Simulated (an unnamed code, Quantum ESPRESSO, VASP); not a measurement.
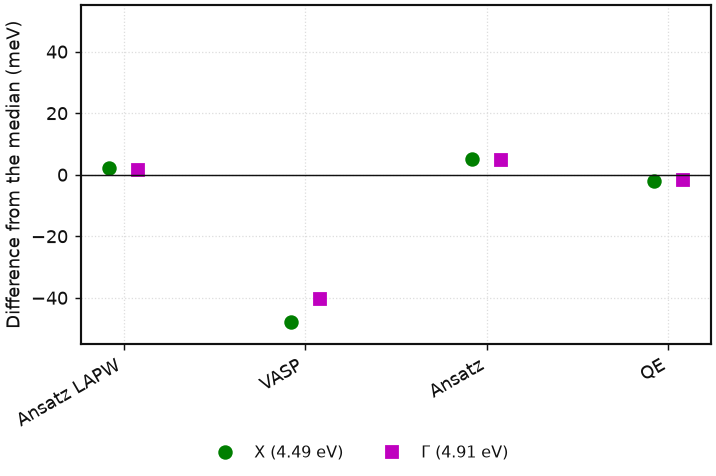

Lowest conduction level at each named k point, counted from the valence-band top at Γ, for HfO2, space group Pca2_1, 12 atoms in the cell, volume scaled by a factor 1.02; a = 5.25 Å, b = 5.04 Å, c = 5.07 Å, α = 90.00°, β = 90.00°, γ = 90.00°. Four runs by three programs used PBE (no spin polarisation, no spin-orbit coupling) on the same cell and 5×6×5 k mesh. The plot shows each result less the median of the plane-wave and all-electron runs, which the legend gives. In reduced coordinates of the cell that was run, X is (0, 0.5, 0). The cell is at 4 GPa in the unnamed code. The smallest gap over all k points computed is less than these values: 4.41 eV in the unnamed code, from the valence top at Γ to the conduction bottom at a point off the named ones.

### How well do the programs agree?

The plane-wave and all-electron programs (unnamed code, Quantum ESPRESSO, VASP and unnamed-code LAPW) agree within 54 meV at these points; their potentials differ as well, also in the shells treated as valence.

| program | kind | valence electrons | X (eV) | Γ (eV) |
| --- | --- | --- | --- | --- |
| unnamed-code LAPW | all-electron | – | 4.496 | 4.908 |
| VASP | plane waves | 88 | 4.446 | 4.866 |
| unnamed code | plane waves | 152 | 4.499 | 4.911 |
| Quantum ESPRESSO | plane waves | 96 | 4.492 | 4.905 |

Settings. all-electron LAPW, Fermi-Dirac smearing of 0.05 eV (unnamed code). VASP PAW PBE potentials, release 64 (Hf_pv, O), 520 eV cutoff, Fermi-Dirac smearing of 0.05 eV (VASP 6.6.1). Unnamed-code PAW, 420 eV cutoff, Fermi-Dirac smearing of 0.05 eV (unnamed code). SSSP 1.3 efficiency PBE, 816 eV cutoff, Fermi-Dirac smearing of 0.05 eV (Quantum ESPRESSO).

Spin-orbit coupling is left out, which matters for Hf. LDA, GGA and most meta-GGA functionals understate gaps. The usual form of HfO2 is monoclinic.

Wall-clock times with 12 atoms in the input: PBE single point in the unnamed code (2 runs), 13 s to 3 min each on 4 to 8 threads. They ran on various Arm Neoverse and Intel Xeon processors. The hosts were shared with other jobs. The unnamed code was a development build. The version of Quantum ESPRESSO was 7.5.
